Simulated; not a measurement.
PbO2

Input

```
crystal:
  lattice:
    - [0.0, 2.701992, 2.701992]
    - [2.701992, 0.0, 2.701992]
    - [2.701992, 2.701992, 0.0]
  atoms:
    - { symbol: Pb, position: [0.0, 0.0, 0.0] }
    - { symbol: O, position: [0.75, 0.75, 0.75] }
    - { symbol: O, position: [0.25, 0.25, 0.25] }
hamiltonian:
  xc: pbe
  pseudopotentials: { kind: paw }
kpoints:
  mp_grid: { grid: [9, 9, 9] }
scf:
  occupations: { method: gaussian, width: 0.016 }
output:
  forces: true
  stress: true
  eigenvalues: true
  write_density: true
  write_potential: true
  elf: true
  volumetric_format: npy
```

Command:

```sh
dft run input.yaml --threads 2 --pin off --max-ram 5632MiB --backend cpu --events-out ev --progress --plain --runs-dir out
```

Below, planes, directions and counts refer to the conventional cell (a = 5.40 Å, b = 5.40 Å, c = 5.40 Å, α = 90.00°, β = 90.00°, γ = 90.00°).

Space group Fm-3m; a cell that goes back to a database of computed crystals (as listed there, or changed since), not necessarily the ambient phase.

Method: Kohn-Sham DFT of a periodic cell, PBE, built-in PAW.

Question: Predict the valence pseudo-density and electron localisation function between the atoms.

Answer: Pb–O (2.34 Å): ρ at the midpoint is about 0.44 e/Å³; the ELF peaks at about 0.85 in the valence shell of O, 0.6 Å from its nucleus, and drops to about 0.20 between the two atoms.

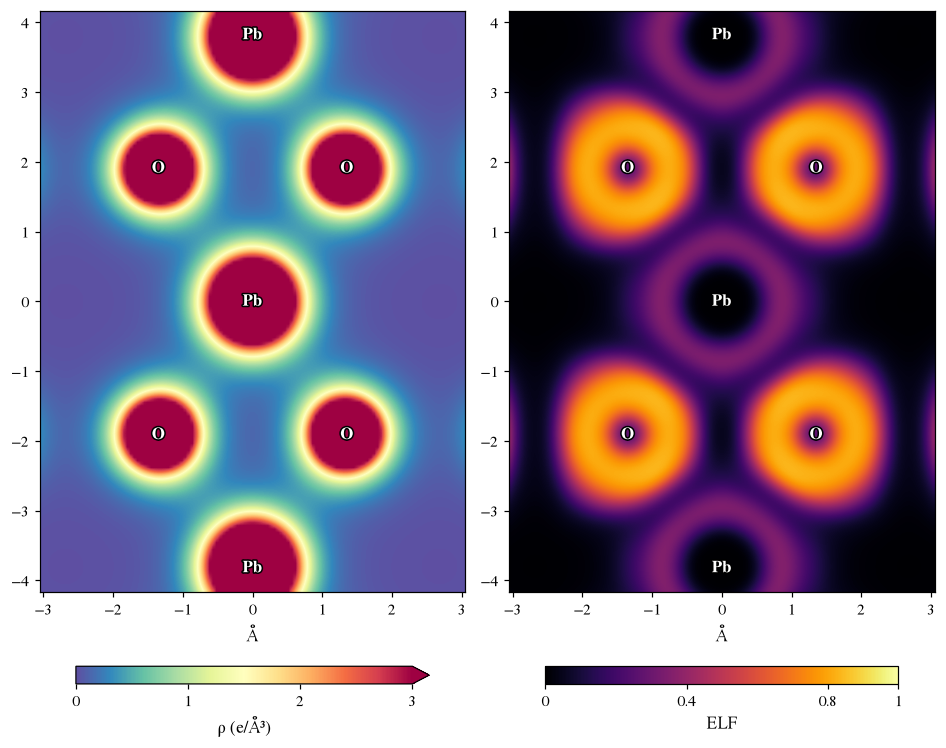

Computed valence pseudo-density and electron localisation function on the (110) plane of the conventional cell, in this order. 

In a PAW calculation such maps are meaningful between the atoms, not at the nuclei.

Time and hardware: the PBE single point behind this (3 atoms in its input) needed 1.3 s (wall time) on 2 threads of Intel Xeon Platinum 8259CL (Skylake/Cascade Lake), with a peak memory of 0.38 GiB. The host was shared, and the program was a development build.
